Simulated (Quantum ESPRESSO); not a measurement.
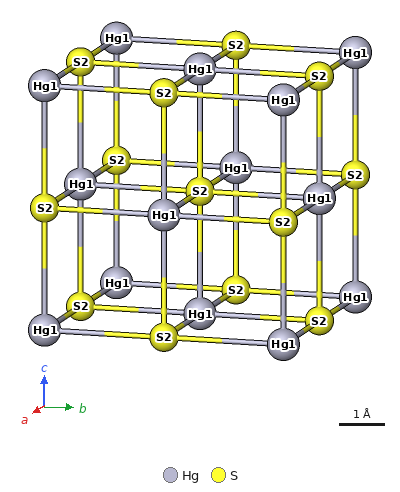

Fig. 1: The input geometry (ball-and-stick view of the cell 4 times as large as that of the calculation, set on its symmetry axes, seen slightly off an axis; atoms are numbered from 1 in the order of the input). An atom can appear more than once, as a periodic image. Near neighbours in the periodic cell (some may lie outside the picture): Hg has 6 S at 2.79 Å; S has 6 Hg at 2.79 Å.

HgS: band-structure run

- system: HgS (Fm-3m, 2 atoms in the cell)
- method: Kohn-Sham DFT of a periodic cell, r2SCAN, SG15 PBE 1.2, no spin polarisation (Quantum ESPRESSO 7.5)

The structure derives from a Materials Project entry.

### Input file
```
&CONTROL
  calculation = 'scf'
  prefix = 'pwscf'
  outdir = './tmp'
  pseudo_dir = './pseudo'
  tprnfor = .true.
  tstress = .true.
  disk_io = 'low'
/
&SYSTEM
  ibrav = 0
  nat = 2
  ntyp = 2
  ecutwfc = 66
  nbnd = 20
  input_dft = 'r2scan'
  occupations = 'smearing'
  smearing = 'fd'
  degauss = 0.00367493
  nosym = .true.
/
&ELECTRONS
  conv_thr = 1d-08
  electron_maxstep = 120
  mixing_beta = 0.5
/
ATOMIC_SPECIES
Hg   200.5920 Hg_ONCV_PBE-1.2.upf
S     32.0600 S_ONCV_PBE-1.2.upf
CELL_PARAMETERS bohr
   0.0000000000    5.2737815282    5.2737815282
   5.2737815282    0.0000000000    5.2737815282
   5.2737815282    5.2737815282    0.0000000000
ATOMIC_POSITIONS bohr
Hg     0.0000000000    0.0000000000    0.0000000000
S      5.2737815282    5.2737815282    5.2737815282
K_POINTS automatic
6 6 6 0 0 0
```

### File bands.in
```
&CONTROL
  calculation = 'bands'
  prefix = 'pwscf'
  outdir = './tmp'
  pseudo_dir = './pseudo'
  disk_io = 'low'
  verbosity = 'high'
/
&SYSTEM
  ibrav = 0
  nat = 2
  ntyp = 2
  ecutwfc = 66
  nbnd = 20
  input_dft = 'r2scan'
  occupations = 'smearing'
  smearing = 'fd'
  degauss = 0.00367493
  nosym = .true.
/
&ELECTRONS
  conv_thr = 1d-08
  electron_maxstep = 120
  mixing_beta = 0.5
  diago_full_acc = .true.
  startingwfc = 'random'
/
ATOMIC_SPECIES
Hg   200.5920 Hg_ONCV_PBE-1.2.upf
S     32.0600 S_ONCV_PBE-1.2.upf
CELL_PARAMETERS bohr
   0.0000000000    5.2737815282    5.2737815282
   5.2737815282    0.0000000000    5.2737815282
   5.2737815282    5.2737815282    0.0000000000
ATOMIC_POSITIONS bohr
Hg     0.0000000000    0.0000000000    0.0000000000
S      5.2737815282    5.2737815282    5.2737815282
K_POINTS crystal
60
 0.0000000000  0.0000000000  0.0000000000 1
 0.0625000000  0.0000000000  0.0625000000 1
 0.1250000000  0.0000000000  0.1250000000 1
 0.1875000000  0.0000000000  0.1875000000 1
 0.2500000000  0.0000000000  0.2500000000 1
 0.3125000000  0.0000000000  0.3125000000 1
 0.3750000000  0.0000000000  0.3750000000 1
 0.4375000000  0.0000000000  0.4375000000 1
 0.5000000000  0.0000000000  0.5000000000 1
 0.5000000000  0.0625000000  0.5625000000 1
 0.5000000000  0.1250000000  0.6250000000 1
 0.5000000000  0.1875000000  0.6875000000 1
 0.5000000000  0.2500000000  0.7500000000 1
 0.4375000000  0.3125000000  0.7500000000 1
 0.3750000000  0.3750000000  0.7500000000 1
 0.3375000000  0.3375000000  0.6750000000 1
 0.3000000000  0.3000000000  0.6000000000 1
 0.2625000000  0.2625000000  0.5250000000 1
 0.2250000000  0.2250000000  0.4500000000 1
 0.1875000000  0.1875000000  0.3750000000 1
 0.1500000000  0.1500000000  0.3000000000 1
 0.1125000000  0.1125000000  0.2250000000 1
 0.0750000000  0.0750000000  0.1500000000 1
 0.0375000000  0.0375000000  0.0750000000 1
 0.0000000000  0.0000000000  0.0000000000 1
 0.0625000000  0.0625000000  0.0625000000 1
 0.1250000000  0.1250000000  0.1250000000 1
 0.1875000000  0.1875000000  0.1875000000 1
 0.2500000000  0.2500000000  0.2500000000 1
 0.3125000000  0.3125000000  0.3125000000 1
 0.3750000000  0.3750000000  0.3750000000 1
 0.4375000000  0.4375000000  0.4375000000 1
 0.5000000000  0.5000000000  0.5000000000 1
 0.5250000000  0.4500000000  0.5250000000 1
 0.5500000000  0.4000000000  0.5500000000 1
 0.5750000000  0.3500000000  0.5750000000 1
 0.6000000000  0.3000000000  0.6000000000 1
 0.6250000000  0.2500000000  0.6250000000 1
 0.5833333333  0.2500000000  0.6666666667 1
 0.5416666667  0.2500000000  0.7083333333 1
 0.5000000000  0.2500000000  0.7500000000 1
 0.5000000000  0.2857142857  0.7142857143 1
 0.5000000000  0.3214285714  0.6785714286 1
 0.5000000000  0.3571428571  0.6428571429 1
 0.5000000000  0.3928571429  0.6071428571 1
 0.5000000000  0.4285714286  0.5714285714 1
 0.5000000000  0.4642857143  0.5357142857 1
 0.5000000000  0.5000000000  0.5000000000 1
 0.4821428571  0.4821428571  0.5357142857 1
 0.4642857143  0.4642857143  0.5714285714 1
 0.4464285714  0.4464285714  0.6071428571 1
 0.4285714286  0.4285714286  0.6428571429 1
 0.4107142857  0.4107142857  0.6785714286 1
 0.3928571429  0.3928571429  0.7142857143 1
 0.3750000000  0.3750000000  0.7500000000 1
 0.6250000000  0.2500000000  0.6250000000 1
 0.5937500000  0.1875000000  0.5937500000 1
 0.5625000000  0.1250000000  0.5625000000 1
 0.5312500000  0.0625000000  0.5312500000 1
 0.5000000000  0.0000000000  0.5000000000 1
```

Run as:
```bash
OMP_NUM_THREADS=1 pw.x -in pw.in > pw.out
OMP_NUM_THREADS=1 pw.x -in bands.in > bands.out
```

### Log
```
This program is part of the open-source Quantum ESPRESSO suite
     for quantum simulation of materials; please cite
         "P. Giannozzi et al., J. Phys.:Condens. Matter 21 395502 (2009);
         "P. Giannozzi et al., J. Phys.:Condens. Matter 29 465901 (2017);
         "P. Giannozzi et al., J. Chem. Phys. 152 154105 (2020);
          URL
     in publications or presentations arising from this work. More details at

     IMPORTANT: XC functional enforced from input :
     Exchange-correlation= R2SCAN
                           (   0   0   0   0   0 497 498)
     Any further DFT definition will be discarded
     Please, verify this is what you really want

     G-vector sticks info
     --------------------
     sticks:   dense  smooth     PW     G-vecs:    dense   smooth      PW
     Sum        1015    1015    313                21187    21187    3527

     Using Slab Decomposition

     bravais-lattice index     =            0
     lattice parameter (alat)  =       7.4583  a.u.
     unit-cell volume          =     293.3570 (a.u.)^3
     number of atoms/cell      =            2
     number of atomic types    =            2
     number of electrons       =        26.00
     number of Kohn-Sham states=           20
     kinetic-energy cutoff     =      66.0000  Ry
     charge density cutoff     =     264.0000  Ry
     scf convergence threshold =      1.0E-08
     mixing beta               =       0.5000
     number of iterations used =            8  plain     mixing
     Exchange-correlation= R2SCAN
                           (   0   0   0   0   0 497 498)

     celldm(1)=   7.458253  celldm(2)=   0.000000  celldm(3)=   0.000000
     celldm(4)=   0.000000  celldm(5)=   0.000000  celldm(6)=   0.000000

     crystal axes: (cart. coord. in units of alat)
               a(1) = (   0.000000   0.707107   0.707107 )
               a(2) = (   0.707107   0.000000   0.707107 )
               a(3) = (   0.707107   0.707107   0.000000 )

     reciprocal axes: (cart. coord. in units 2 pi/alat)
               b(1) = ( -0.707107  0.707107  0.707107 )
               b(2) = (  0.707107 -0.707107  0.707107 )
               b(3) = (  0.707107  0.707107 -0.707107 )

     PseudoPot. # 1 for Hg read from file:
     Hg_ONCV_PBE-1.2.upf
     Pseudo is Norm-conserving, Zval = 20.0
     Generated using ONCVPSP code by D. R. Hamann
     Using radial grid of  602 points,  8 beta functions with:
                l(1) =   0
                l(2) =   0
                l(3) =   1
                l(4) =   1
                l(5) =   2
                l(6) =   2
                l(7) =   3
                l(8) =   3

     PseudoPot. # 2 for S  read from file:
     S_ONCV_PBE-1.2.upf
     Pseudo is Norm-conserving, Zval =  6.0
     Generated using ONCVPSP code by D. R. Hamann
     Using radial grid of  602 points,  4 beta functions with:
                l(1) =   0
                l(2) =   0
                l(3) =   1
                l(4) =   1

     atomic species   valence    mass     pseudopotential
     Hg               20.00   200.59200     Hg( 1.00)
     S                 6.00    32.06000     S ( 1.00)

     No symmetry found

   Cartesian axes

     site n.     atom                  positions (alat units)
         1        Hg     tau(   1) = (   0.0000000   0.0000000   0.0000000  )
         2        S      tau(   2) = (   0.7071068   0.7071068   0.7071068  )

     number of k points=   112  Fermi-Dirac smearing, width (Ry)=  0.0037

     Number of k-points >= 100: set verbosity='high' to print them.

     Dense  grid:    21187 G-vectors     FFT dimensions: (  40,  40,  40)

     WARNING: libxc functional with ID  497 depends
      on external parameters: check the user_guide of
      QE if you need to modify them or to check their
      default values.

     WARNING: libxc functional with ID  498 depends
      on external parameters: check the user_guide of
      QE if you need to modify them or to check their
      default values.

     Initial potential from superposition of free atoms

     starting charge      25.9707, renormalised to      26.0000
     Starting wfcs are random

     Self-consistent Calculation

     iteration #  1     ecut=    66.00 Ry     beta= 0.50
     Davidson diagonalization with overlap
     ethr =  1.00E-02,  avg # of iterations =  9.2

     total energy              =    -330.64422928 Ry
     estimated scf accuracy    <      20.07852531 Ry

     iteration #  2     ecut=    66.00 Ry     beta= 0.50
     Davidson diagonalization with overlap
     ethr =  1.00E-02,  avg # of iterations =  1.0

     total energy              =    -330.73874434 Ry
     estimated scf accuracy    <       4.24977208 Ry

     iteration #  3     ecut=    66.00 Ry     beta= 0.50
     Davidson diagonalization with overlap
     ethr =  1.00E-02,  avg # of iterations =  1.0

     total energy              =    -330.75231077 Ry
     estimated scf accuracy    <       0.26482814 Ry

     iteration #  4     ecut=    66.00 Ry     beta= 0.50
     Davidson diagonalization with overlap
     ethr =  1.02E-03,  avg # of iterations =  1.1

     total energy              =    -330.76072691 Ry
     estimated scf accuracy    <       0.00125028 Ry

     iteration #  5     ecut=    66.00 Ry     beta= 0.50
     Davidson diagonalization with overlap
     ethr =  4.81E-06,  avg # of iterations =  7.3

     total energy              =    -330.76120596 Ry
     estimated scf accuracy    <       0.00065674 Ry

     iteration #  6     ecut=    66.00 Ry     beta= 0.50
     Davidson diagonalization with overlap
     ethr =  2.53E-06,  avg # of iterations =  1.0

     total energy              =    -330.76120589 Ry
     estimated scf accuracy    <       0.00007282 Ry

     iteration #  7     ecut=    66.00 Ry     beta= 0.50
     Davidson diagonalization with overlap
     ethr =  2.80E-07,  avg # of iterations =  1.9

     total energy              =    -330.76121354 Ry
     estimated scf accuracy    <       0.00000185 Ry

     iteration #  8     ecut=    66.00 Ry     beta= 0.50
     Davidson diagonalization with overlap
     ethr =  7.11E-09,  avg # of iterations =  3.6

     total energy              =    -330.76121424 Ry
     estimated scf accuracy    <       0.00000024 Ry

     iteration #  9     ecut=    66.00 Ry     beta= 0.50
     Davidson diagonalization with overlap
     ethr =  9.21E-10,  avg # of iterations =  1.7

     total energy              =    -330.76121427 Ry
     estimated scf accuracy    <       0.00000002 Ry

     iteration # 10     ecut=    66.00 Ry     beta= 0.50
     Davidson diagonalization with overlap
     ethr =  8.67E-11,  avg # of iterations =  2.0

     End of self-consistent calculation

     Number of k-points >= 100: set verbosity='high' to print the bands.

     the Fermi energy is    10.1762 ev

!    total energy              =    -330.76121427 Ry
     estimated scf accuracy    <          3.5E-09 Ry
     smearing contrib. (-TS)   =      -0.00063987 Ry
     internal energy E=F+TS    =    -330.76057440 Ry

     The total energy is F=E-TS. E is the sum of the following terms:
     one-electron contribution =    -178.51991334 Ry
     hartree contribution      =      94.12270994 Ry
     xc contribution           =     -32.04507352 Ry
     ewald contribution        =    -214.31829747 Ry

     convergence has been achieved in  10 iterations

     Forces acting on atoms (cartesian axes, Ry/au):

     atom    1 type  1   force =     0.00000152   -0.00000005    0.00000161
     atom    2 type  2   force =    -0.00000152    0.00000005   -0.00000161

     Total force =     0.000003     Total SCF correction =     0.000017
     SCF correction compared to forces is large: reduce conv_thr to get better values

     Computing stress (Cartesian axis) and pressure

          total   stress  (Ry/bohr**3)                   (kbar)     P=      -22.24
  -0.00015118   0.00000000  -0.00000000          -22.24        0.00       -0.00
   0.00000000  -0.00015118   0.00000000            0.00      -22.24        0.00
  -0.00000000   0.00000000  -0.00015119           -0.00        0.00      -22.24

=------------------------------------------------------------------------------=
   JOB DONE.
=------------------------------------------------------------------------------=
```

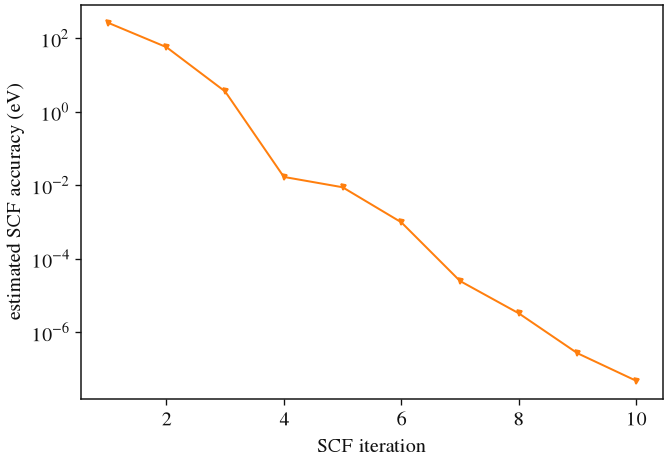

Fig. 2: Convergence of the self-consistent field: estimated SCF accuracy against the iteration. The field takes 10 iterations in all.

### Results in brief

- outcome: converged
- space group (tolerance 0.01 Å): Fm-3m (225)
- electrons treated: 26
- free energy: −4500.2356 eV
- Fermi energy: 10.176 eV
- gap on the k-point mesh: none (metallic)
- pressure: −2.22 GPa
- largest force (length of the vector): under 0.001 eV/Å
- hardware: 1 thread of Arm Neoverse V1, 24 GiB of memory available, shared host
- wall time: 8 min
- peak memory: 0.15 GiB

### Remarks

Further notes kept with the run: potentials made for another functional. Notes on the run: SCF correction compared to forces is large. Points of doubt noted for this run: coarse mesh; potentials made for another functional. Spin–orbit coupling is left out, which matters for Hg.
